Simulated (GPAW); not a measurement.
System: AgI, space group P6_3mc (No. 186).

Input file:
```
from ase import Atoms
from ase.eos import EquationOfState
from ase.io import Trajectory
from ase.units import GPa
from gpaw import GPAW, PW

atoms = Atoms(['I', 'I', 'Ag', 'Ag'],
              cell=[[4.59, 0.0, 0.0],
                    [-2.295, 3.9750566034, 0.0],
                    [0.0, 0.0, 7.52]],
              scaled_positions=[[0.3333333333, 0.6666666667, 0.5],
                                [0.6666666667, 0.3333333333, 0.0],
                                [0.3333333333, 0.6666666667, 0.13],
                                [0.6666666667, 0.3333333333, 0.63]],
              pbc=True)

traj = Trajectory('eos.traj', 'w')
volumes, energies = [], []
for x in [0.94, 0.96, 0.98, 1.0, 1.02, 1.04, 1.06]:
    a = atoms.copy()
    a.set_cell(atoms.cell * x**(1 / 3), scale_atoms=True)
    calc = GPAW(mode=PW(600),
                xc='LDA',
                kpts={'size': (4, 4, 3), 'gamma': True},
                occupations={'name': 'fermi-dirac', 'width': 0.05},
                setups={'Ag': '11'},
                nbands=-17,
                convergence={'density': 1e-05, 'energy': 1e-05},
                maxiter=150,
                txt=f'eos-{x:.2f}.txt')
    a.calc = calc
    energies.append(a.get_potential_energy(force_consistent=True))
    volumes.append(a.get_volume())
    p = -a.get_stress()[:3].mean() / GPa
    calc.write(f'eos-{x:.2f}.gpw')
    traj.write(a)
    print(f'{x:.2f} {volumes[-1]:10.4f} A^3 {energies[-1]:14.6f} eV {p:9.3f} GPa', flush=True)

v0, e0, B = EquationOfState(volumes, energies, eos='birchmurnaghan').fit()
print(f'V0 = {v0:.4f} A^3, E0 = {e0:.6f} eV, B0 = {B / GPa:.2f} GPa')
```

Launched with:
```bash
OMP_NUM_THREADS=1 python run.py
```

How it was computed, with GPAW 26.7.0: PAW DFT in plane waves, on a grid or in atomic orbitals, no spin polarisation; energies at scaled volumes of the given cell, shape and fractions fixed, counted from the fit's minimum, third-order Birch-Murnaghan fit. Level: LDA.

- k mesh: 4×4×3
- occupations: Fermi–Dirac
- smearing width: 0.05 eV
- potentials: GPAW PAW data sets (gpaw data 1.2.1), other valence
- wave cutoff: 600 eV
- program settings: basis pw

What does the calculation give for the energy and pressure against volume? The volume takes the values 32.24, 32.93, 33.62, 34.30, 34.99, 35.67, 36.36 Å³/atom.

A third-order Birch–Murnaghan fit gives V0 = 32.63 Å³/atom, B0 = 40.3 GPa and B′ = 5.3. The energy is 0.59 meV/atom at volume 32.24 Å³/atom and 42.63 meV/atom at 36.36 Å³/atom; the lowest computed point is at volume 32.93 Å³/atom (0.34 meV/atom), in a single well. The pressure falls from 0.49 GPa at volume 32.24 Å³/atom to −3.27 GPa at 36.36 Å³/atom, and changes sign near 32.64 Å³/atom.

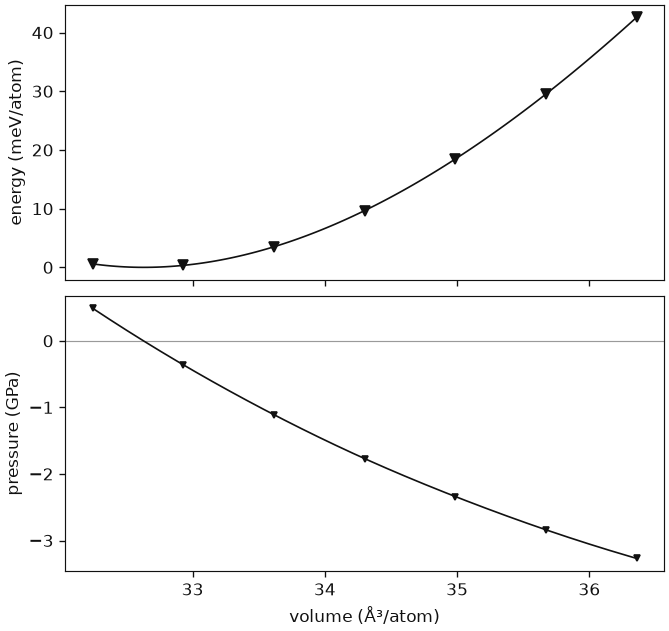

Note: coarse k mesh; shape and atomic fractions are frozen while scaling, which makes layered, chain and framework solids too stiff.

Time and hardware: the LDA equation of state behind this (4 atoms in its input) took 3.4 min on one thread of Arm Neoverse V1. The host was shared with other jobs.
